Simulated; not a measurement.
## Run report: BaTiO3, geometry relaxation

The run: geometry relaxation of BaTiO3 (P1, 5 atoms in the cell). Method and program: DFT PBE, scalar-relativistic, plane waves, PAW, no spin polarisation.

The structure derives from an entry of the Crystallography Open Database. The run did not end well. It belongs to a series of runs on one base structure; here: input fault: a relaxation cut at too few steps.

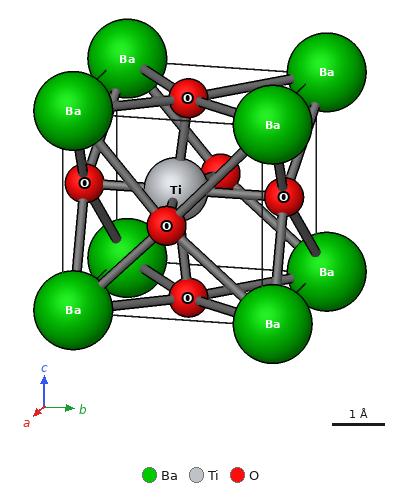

*The starting structure (ball-and-stick view of the cell of the calculation, seen slightly off an axis).*

Input
```yaml
crystal:
  lattice:
    - [3.9841, 0.0, 0.0]
    - [0.0, 2.83705, 2.8458]
    - [0.0, -2.83705, 2.8458]
  atoms:
    - { symbol: Ba, position: [0.0138011806, 0.0561166002, 0.0147252315] }
    - { symbol: Ti, position: [0.5328663837, 0.4414187065, 0.5196417229] }
    - { symbol: O, position: [-0.0263331701, 0.5128668612, 0.4591433742] }
    - { symbol: O, position: [0.5443784936, 0.5066139691, 0.9860215468] }
    - { symbol: O, position: [0.5653292408, 0.9919850691, 0.5292642665] }
basis:
  ecutwfc: 420
kpoints:
  mp_grid: { grid: [6, 6, 6] }
hamiltonian:
  xc: pbe
scf:
  occupations: { method: gaussian, width: 0.02 }
output:
  forces: true
  stress: true
  eigenvalues: true
relax:
  adjacent_minimum: "off"
  f_tol: 0.005
  max_steps: 2
  cell: { stress_tol: 0.05 }
```

Command:
```bash
dft run input.yaml --threads 1 --pin off --max-ram 2560MiB --backend cpu --events-out ev --progress --plain --runs-dir out
```

Log
```
Engine: dft, x86_64-unknown-linux-gnu
Pseudopotentials: kind: paw
Pseudopotential: Ba, paw, valence charge 10, recommended cutoff 420 eV (normal), Ba.paw
Pseudopotential: Ti, paw, valence charge 12, recommended cutoff 420 eV (normal), Ti.paw
Pseudopotential: O, paw, valence charge 6, recommended cutoff 420 eV (normal), O.paw
Functional definition: PBE
  parameter kappa = 0.804
  parameter beta = 0.06672455060314922
  exchange = pbe_x(kappa = kappa, mu = beta*pi^2/3)
  correlation = pbe_c(beta = beta)
Crystal: 5 atoms, lattice volume = 64.333 Å³
Basis set: ecut = 420 eV, 1249 PW (Γ), exchange–correlation on 54×54×54 points (8 copies of the dense FFT grid, shifted against one another)
Bands: 25, of which v1, the nominal top of the filled ones, is band 20 counted from 1 (19 counted from 0)
Symmetry: 1 space group operations
Space group: P1 (ITA 1), of the structure as read, at distance tolerance 4.0e-5 Å
k-points: 112 of 216 (time reversal used)
Non-local potential: Ba, projectors of the file, l = 0: 3, l = 1: 2, l = 2: 2, l = 3: 2
Non-local potential: Ti, projectors of the file, l = 0: 3, l = 1: 2, l = 2: 3, l = 3: 1
Non-local potential: O, projectors of the file, l = 0: 2, l = 1: 2, l = 2: 1
PAW form: soft (Blöchl's): semilocal exchange-correlation on the pseudo side does not see the compensation charge
PAW one-centre angular grid: Ba, 194 points (default); XC on 64 Gauss nodes
PAW one-centre angular grid: Ti, 590 points (default); XC on 64 Gauss nodes
PAW one-centre angular grid: O, 110 points (default); XC on 64 Gauss nodes
Initial density: superposition of atomic densities (neutral atoms: chi_scale 0, normalization atom), corrected by the library's trained network
Initial wavefunctions: pseudopotential atomic-orbital guess
Functional: x = pbe(κ = 0.804, μ = 0.2195149727645171), c = pbe(β = 0.06672455060314922)
SCF iter   1: F=—  HF=-10158.599545 eV  |F-HF|=—  |Δ(HF+E_count)|=         —  Δρ=2.16e-3  dr2=1.32e-3  ethr=1.77e-3  ⟨swp⟩=6.4  Hψ=14423  notcnv=0
preconditioner: auto → Resta (q_TF=auto, 2.521 Å⁻¹)  ε∞=5.6  [insulator: Δε(μ)=2.519 eV  Ē_g=12.217 eV  σ=0.020 eV  W_gap=1.00  n_scr=18 (ndim 8)  ℏωp=26.2 eV  f_vac=0.000  D(μ)=0.00/eV (n_scr^D=0)  ε∞_Penn≈5.6]
SCF iter   2: F=—  HF=-10158.599993 eV  |F-HF|=—  |Δ(HF+E_count)|=   4.48e-4  Δρ=1.08e-3  dr2=2.94e-4  ethr=3.31e-6  ⟨swp⟩=2.0  Hψ=6072  notcnv=0  defer=26
SCF iter   3: F=—  HF=-10158.600234 eV  |F-HF|=—  |Δ(HF+E_count)|=   2.41e-4  Δρ=2.54e-4  dr2=3.78e-5  ethr=7.36e-7  ⟨swp⟩=2.5  Hψ=4902  notcnv=0  defer=26
SCF iter   4: F=—  HF=-10158.599987 eV  |F-HF|=—  |Δ(HF+E_count)|=   2.47e-4  Δρ=7.15e-5  dr2=3.81e-6  ethr=9.44e-8  ⟨swp⟩=2.5  Hψ=4812  notcnv=0  defer=26
SCF iter   5: F=—  HF=-10158.599987 eV  |F-HF|=—  |Δ(HF+E_count)|=   3.77e-7  Δρ=1.76e-5  dr2=1.56e-7  ethr=9.52e-9  ⟨swp⟩=2.0  Hψ=4275  notcnv=0  defer=26
SCF iter   6: F=-10158.599987 eV  HF=-10158.599987 eV  |F-HF|=4.08e-9  |Δ(HF+E_count)|=   3.93e-8  Δρ=5.73e-6  dr2=1.46e-8  ethr=2.50e-10  ⟨swp⟩=8.6  Hψ=12941  notcnv=0
SCF 1 converged in 6 iterations: F = -10158.599987 eV  dr2 = 1.46e-8
  greatest PAW one-centre occupation: 0.999 electrons in one spin orbital (limit 2), on the Ti atom at site 1 (counted from 0), in its partial waves of l = 0
relax step   1: F+E_penalty+E_count = -10158.59998724 eV  Δ(F+E_penalty+E_count) = +0.000e0 eV  max|allowed force component| = 2.628e0 eV/Å  Δτ_max = 0.0000 Å  P = +11.066 GPa  Ω = 64.333 Å³  (6 SCF iters, dr2 threshold 1.00e-7 eV, accepted)
Crystal: 5 atoms, lattice volume = 67.203 Å³
Basis set: ecut = 420 eV, 1341 PW (Γ), exchange–correlation on 54×54×54 points (8 copies of the dense FFT grid, shifted against one another)
Initial density: handed on by an earlier stage of this run
Initial wavefunctions: those handed on with the density
iter 1 solved again at ethr=7.89e-4 eV; its pass at ethr=3.10e-3 eV (dr2=3.16e-1 eV) is discarded
SCF iter   1: F=—  HF=-10159.604536 eV  |F-HF|=—  |Δ(HF+E_count)|=         —  Δρ=2.14e-2  dr2=3.18e-1  ethr=7.89e-4  ⟨swp⟩=1.0  Hψ=16092  notcnv=0
preconditioner: auto → Resta (q_TF=auto, 2.502 Å⁻¹)  ε∞=5.5  [insulator: Δε(μ)=2.430 eV  Ē_g=12.114 eV  σ=0.020 eV  W_gap=1.00  n_scr=18 (ndim 8)  ℏωp=25.6 eV  f_vac=0.000  D(μ)=0.00/eV (n_scr^D=0)  ε∞_Penn≈5.5]
SCF iter   2: F=—  HF=-10159.536643 eV  |F-HF|=—  |Δ(HF+E_count)|=   6.79e-2  Δρ=1.05e-2  dr2=8.87e-2  ethr=7.89e-4  ⟨swp⟩=3.0  Hψ=4709  notcnv=0
SCF iter   3: F=—  HF=-10159.513337 eV  |F-HF|=—  |Δ(HF+E_count)|=   2.33e-2  Δρ=2.03e-3  dr2=3.22e-3  ethr=2.22e-4  ⟨swp⟩=2.2  Hψ=4733  notcnv=0
SCF iter   4: F=—  HF=-10159.512902 eV  |F-HF|=—  |Δ(HF+E_count)|=   4.35e-4  Δρ=6.35e-4  dr2=2.42e-4  ethr=8.06e-6  ⟨swp⟩=2.1  Hψ=5596  notcnv=0
SCF iter   5: F=—  HF=-10159.512995 eV  |F-HF|=—  |Δ(HF+E_count)|=   9.29e-5  Δρ=1.81e-4  dr2=1.50e-5  ethr=6.05e-7  ⟨swp⟩=2.1  Hψ=4205  notcnv=0
SCF iter   6: F=—  HF=-10159.512830 eV  |F-HF|=—  |Δ(HF+E_count)|=   1.65e-4  Δρ=5.19e-5  dr2=1.13e-6  ethr=3.74e-8  ⟨swp⟩=2.0  Hψ=5040  notcnv=0
SCF iter   7: F=—  HF=-10159.512829 eV  |F-HF|=—  |Δ(HF+E_count)|=   9.40e-7  Δρ=1.02e-5  dr2=6.27e-8  ethr=2.82e-9  ⟨swp⟩=2.0  Hψ=4966  notcnv=0
SCF iter   8: F=—  HF=-10159.512829 eV  |F-HF|=—  |Δ(HF+E_count)|=   3.95e-8  Δρ=2.90e-6  dr2=4.78e-9  ethr=1.57e-10  ⟨swp⟩=2.0  Hψ=4644  notcnv=0
SCF iter   9: F=—  HF=-10159.512829 eV  |F-HF|=—  |Δ(HF+E_count)|=  8.17e-10  Δρ=8.30e-7  dr2=4.94e-10  ethr=1.20e-11  ⟨swp⟩=2.0  Hψ=4975  notcnv=0
SCF iter  10: F=-10159.512829 eV  HF=-10159.512829 eV  |F-HF|=1.82e-12  |Δ(HF+E_count)|=  1.95e-10  Δρ=2.11e-7  dr2=4.16e-11  ethr=1.00e-12  ⟨swp⟩=4.2  Hψ=13169  notcnv=0
SCF 2 converged in 10 iterations: F = -10159.512829 eV  dr2 = 4.16e-11
relax step   2: F+E_penalty+E_count = -10159.51282900 eV  Δ(F+E_penalty+E_count) = -9.128e-1 eV  max|allowed force component| = 7.371e-1 eV/Å  Δτ_max = 0.1972 Å  P = +0.432 GPa  Ω = 67.203 Å³  energy of the carried Pulay correction = -9.685e-3 eV  (10 SCF iters, accepted)
```

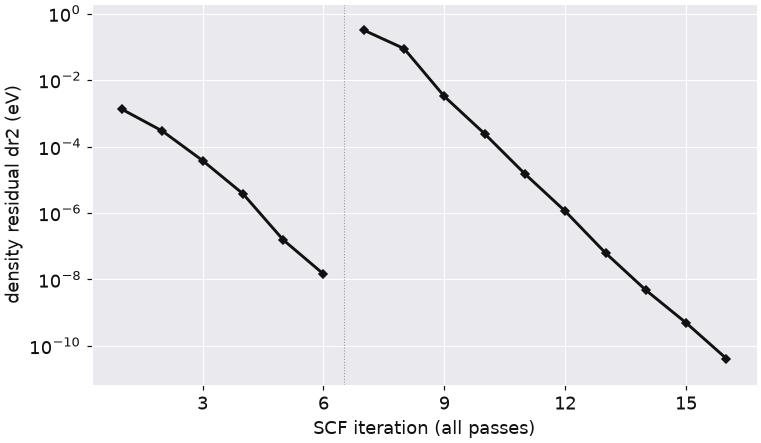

*Convergence of the self-consistent field: density residual dr2 against the SCF iteration. The dotted lines part the SCF passes of the relaxation: geometry steps, rejected trials and re-solves on a re-selected basis.*

The passes take 6 and 10 iterations.

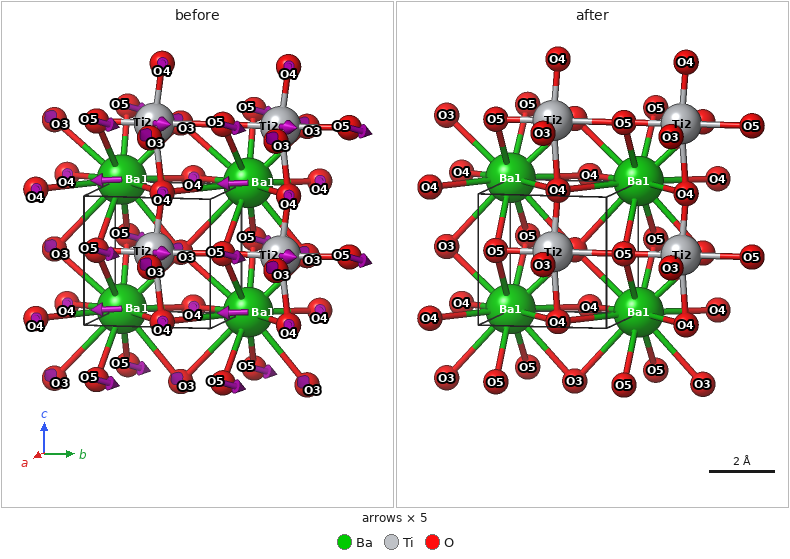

*Before (left) and after (right) the relaxation, at one scale (ball-and-stick view of the cell of the calculation, repeated 1 × 2 × 2, with bonded neighbours outside it, seen slightly off an axis). The pink arrows give the displacements (without the part carried along by the change of the cell), magnified 5 times.*

The relaxation stopped without meeting its thresholds, so the last structure isn't shown to be converged. After 1 geometry step the energy has fallen by 183 meV per atom. Largest force component: 2.6 eV/Å at the start, 0.74 eV/Å at the end. The pressure goes from 11.07 to 0.43 GPa. The atom that moves furthest relative to the cell is Ba1 (0.20 Å). By element the largest moves are Ba 0.20 Å, O 0.17 Å, Ti 0.14 Å. The drawn cell changes as follows: a 3.984 → 4.044 Å (+1.5 %), b 4.018 → 4.072 Å (+1.3 %), c 4.018 → 4.081 Å (+1.6 %), β 90.0° → 89.8°, γ 90.0° → 90.2°; the volume changes by +4.5 %. Among the contacts that change: Ba1–O4 2.605 → 2.846 Å, Ba1–O3 2.570 → 2.771 Å, Ba1–O5 2.658 → 2.813 Å, Ti2–O3 1.796 → 1.837 Å. Among the angles that change: Ba1–O5–Ti2 81.4° → 92.4°, Ba1–O5–Ti2 98.7° → 87.9°, O3–Ti2–O5 77.7° → 87.1°. The space group stays P1 (No. 1). (Atoms are counted from 1 in the order of the input.)

```
Step failed. What follows is not a result of the run: it is the report of the last solve that finished, which converged after 10 SCF iterations.
Free energy (F): -10159.512829 eV
Harris-Foulkes:  -10159.512829 eV  (|F-HF|=1.82e-12)
Internal energy: -10159.512829 eV  (E = F + TS)
E sigma→0 (E₀):  -10159.512829 eV
Fermi energy:    10.853323 eV
--- Per-component energies (eV) ---
  E_band       = -164.883414
  E_kinetic    = 969.409582
  E_local      = -2204.985095  (includes V_loc(G=0)·N_el)
  E_nonlocal   = 203.838951
  E_hartree    = 860.900303
  E_xc         = -490.961860
  E_vxc        = -545.396821  (∫ρ·V_xc dr)
  E_paw        = -6744.836998  (= ΣΔE_a)
  E_vpaw       = -309.558070  (= ΣTr[D̂ρ^β])
  E_aug_tail   = 0.007472  (compensation charges beyond the density's cutoff)
  E_ewald      = -2752.885184
  E_smearing   = -0.000000  (= −TS)
  E_closure    = 0.000000  (closes the sum)
  Σ components = -10159.512829   (vs F -10159.512829, Δ=0.00e0)
--- Forces (eV/Å), atoms counted from 1 ---
  atom   1  Ba     0.29890805    -0.22224702    -0.30925871
  atom   2  Ti    -0.18309040     0.11586377     0.40326272
  atom   3  O      0.73707565    -0.12770012     0.34595383
  atom   4  O     -0.30228797     0.14703719     0.01734321
  atom   5  O     -0.55060635     0.08705625    -0.45730135
  max |Σ_I F_I| component: 1.01e-5 eV/Å
--- Stress (GPa, compression-positive) ---
        0.747920       0.134680       0.127492
        0.134680      -0.110058       1.755645
        0.127493       1.755644      -0.929293
  P = ⅓ Tr σ = -0.0971 GPa (-0.971 kbar)
--- Band table (eV; the first three rows and the last of 112) ---
  k-point 0: bands = ["-46.5842", "-22.8886", "-22.8792", "-22.8204", "-15.1784", "-7.0779", "-6.4813", "-6.3309", "-0.3710", "-0.3503", "-0.3304", "7.3909", "7.4234", "7.4728", "8.1335", "8.2832", "8.5638", "8.8971", "9.0538", "9.1655", "12.0881", "12.2845", "12.4901", "14.0693", "14.2363"]
  k-point 1: bands = ["-46.5841", "-22.8882", "-22.8789", "-22.8305", "-15.1560", "-7.1087", "-6.4780", "-6.2905", "-0.3283", "-0.3097", "-0.2641", "7.0470", "7.3305", "7.3668", "7.9092", "8.0820", "8.4116", "8.5343", "8.9685", "9.1669", "12.2070", "12.4535", "12.6652", "14.2307", "14.6399"]
  k-point 2: bands = ["-46.5838", "-22.8876", "-22.8782", "-22.8504", "-15.1104", "-7.2160", "-6.4619", "-6.1601", "-0.2546", "-0.2359", "-0.1115", "6.3302", "7.1138", "7.1422", "7.5403", "7.7190", "8.1638", "8.3035", "8.7743", "8.8634", "12.3304", "13.0272", "13.1937", "14.2059", "15.3142"]
  k-point 111: bands = ["-46.5822", "-22.9261", "-22.9189", "-22.8559", "-14.9684", "-6.3144", "-6.3097", "-6.1308", "-0.9823", "-0.9736", "-0.9174", "5.4928", "6.0484", "6.2491", "7.1440", "7.2699", "7.3376", "9.4954", "9.5873", "9.6185", "13.8294", "14.0313", "14.0846", "15.9512", "16.0706"]
End of that report.
Error: variable-cell relaxation did not converge after 2 steps: max|allowed force component| = 7.37e-1 eV/Å (threshold 5.0e-3), largest principal stress residual = 1.87e0 GPa on the free part of the cell (threshold 5.0e-2). Raise `relax.max_steps` over both its present limit and 2, loosen the thresholds, or start from a cell closer to the target (`relax.cell.p_target` or `relax.cell.sigma_target`). Where this run's directory can be resumed (`checkpoint.write`), a resume goes on for up to `relax.max_steps` more
```

Trajectory as extended XYZ (Å, eV, eV/Å), 2 frames, from step=1 to step=2
```
5
Lattice="3.9841 0.0000 0.0000 0.0000 2.8371 2.8458 0.0000 -2.8371 2.8458" Properties=species:S:1:pos:R:3:forces:R:3 step=1 energy=-10158.59999 pressure_GPa=11.07
Ba    0.0550    0.1174    0.2016    0.4927  -1.3570  -1.6138
Ti    2.1230   -0.2219    2.7350   -0.1794   1.4175   1.5302
O    -0.1049    0.1524    2.7661    2.6277  -0.6916   0.1939
O     2.1689   -1.3601    4.2477   -1.3538  -0.3110  -0.2216
O     2.2523    1.3128    4.3292   -1.5871   0.9421   0.1112
5
Lattice="4.0436 -0.0099 0.0020 -0.0056 2.8732 2.8858 0.0085 -2.8796 2.8921" Properties=species:S:1:pos:R:3:forces:R:3 step=2 energy=-10159.51283 pressure_GPa=0.43
Ba    0.0770   -0.0142    0.0568    0.2989  -0.2222  -0.3093
Ti    2.2192   -0.1471    2.8659   -0.1831   0.1159   0.4033
O    -0.0016    0.0848    2.8248    0.7371  -0.1277   0.3460
O     2.1311   -1.3975    4.3073   -0.3023   0.1470   0.0173
O     2.1727    1.4423    4.4446   -0.5506   0.0871  -0.4573
```

What the run reported

| quantity | value |
| --- | --- |
| outcome | not converged |
| space group (tolerance 0.01 Å) | P1 (1) |
| final cell | a = 4.044 Å, b = 4.072 Å, c = 4.081 Å, α = 89.75°, β = 89.76°, γ = 90.16° |
| hardware | 1 thread of Intel Xeon @ 2.50GHz (Skylake/Cascade Lake), 189 GiB of memory available, shared host |
| wall time | 84 s |
| peak memory | 0.52 GiB |

Diagnosis

The run did not converge: “variable-cell relaxation did not converge after 2 steps: max|allowed force component| = 7.37e-1 eV/Å (threshold 5.0e-3), largest principal stress residual = 1.87e0 GPa on the free part of the cell (threshold 5.0e-2). Raise `relax.max_steps` over both its present limit and 2, loosen the thresholds, or start from a cell closer to the target (`relax.cell.p_target` or `relax.cell.sigma_target`) …” Its last values aren't those of a finished run.
